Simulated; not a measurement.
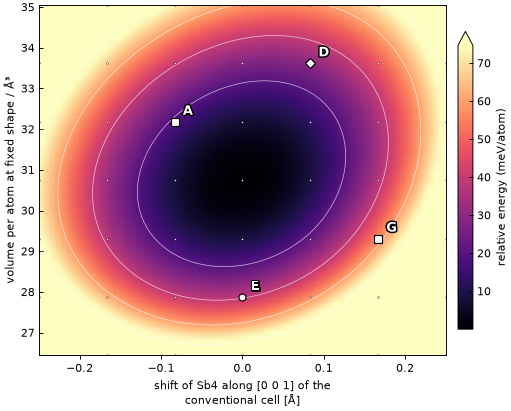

SrMg₂Sb₂ (P-3m1, No. 164; 5 atoms in the cell). The energy is mapped over a free internal coordinate and the cell. Coordinates scanned: (1) shift of Sb4 along [0 0 1] of the conventional cell, Cartesian (0 0 1), its symmetry partners moved as symmetry demands (measured in the relaxed cell); (2) volume per atom at fixed shape. Nothing is relaxed (all other coordinates fixed). The grid has 7 × 7 points. Points are written as (first, second). All energies are given in meV/atom relative to the lowest grid point. The calculation used DFT PBE, scalar-relativistic, plane waves, PAW. Settings: cutoff 520 eV, k-mesh 9×9×4 in the order of the run's cell vectors, gaussian smearing 0.05 eV, no spin polarisation.

Drawn: a smooth colour map with a few white contour lines, dots at the grid points, one colour for all values above the top of the scale, lettered points. Between grid points the surface is interpolated.

> Rank the lettered points by energy, lowest first.

A (18 meV/atom), D (30 meV/atom), E (39 meV/atom), G (57 meV/atom).

> What kind of point is each of A, D, E, G: minimum, saddle, maximum or slope?

A: on a slope; D: on a slope; E: on a slope; G: on a slope. (In these two coordinates alone; a stationary point may lie a little off the grid point.)

The run behind this (5 atoms in its input) took 6.3 min of wall time on one thread of Intel Xeon 6975P-C (Granite Rapids). The command was `dft run input.yaml --threads 1 --pin off --max-ram 2048MiB --backend cpu --events-out ev --progress --plain --runs-dir out`. The host was shared with other jobs. The program was a development build.
